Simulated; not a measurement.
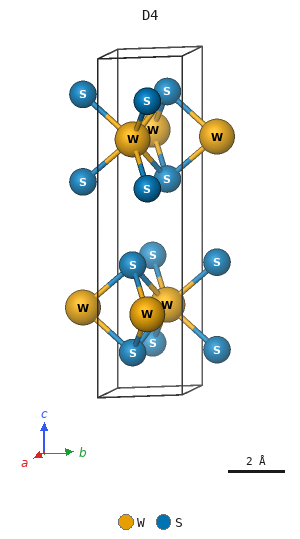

Crystalline WS2 (set up in P6_3/mmc), relaxed (cell and atoms) with several dispersion corrections. The picture shows the result with D4. A ball-and-stick model of the cell of the calculation, seen slightly off an axis.

Computed with an electronic-structure code: PBE, built-in PAW. Settings: plane-wave cutoff 420 eV; k-point mesh 10 × 10 × 3; occupations fermi-dirac; smearing width 0.05 eV; no spin polarisation; cell and atoms relaxed; force threshold 0.01 eV/Å.

| dispersion correction | volume (Å³/atom) | a (Å) | c (Å) |
| --- | --- | --- | --- |
| D4 | 17.533 | 3.156 | 12.198 |
| D3(BJ)-ATM | 17.639 | 3.159 | 12.249 |
| D3(BJ) | 17.434 | 3.154 | 12.143 |
| none | ? | ? | ? |

Question: Fill in the missing row.

Answer: With none the volume is the largest of the series, above D3(BJ)-ATM (17.639). The calculation gives 21.788 Å³/atom (a = 3.188 Å, c = 14.855 Å). In order of volume: D3(BJ) < D4 < D3(BJ)-ATM < none; the spread is 25.0 %.

Whether another phase lies lower wasn't checked.

Limits of the set-up: without a dispersion correction the spacing of layers or molecules that only dispersion holds together is unreliable.

Time and hardware: 4 timed runs behind this (inputs of 6 atoms) took 24 to 60 s of wall time each, on 2 threads of Arm Neoverse V1. For example: PBE+D3(BJ) cell relaxation, 24 s; PBE+D4 cell relaxation, 24 s; PBE cell relaxation, 60 s. The times give a sense of scale, and aren't a controlled comparison. The hosts were shared, so the times are rough. The program was a development build.
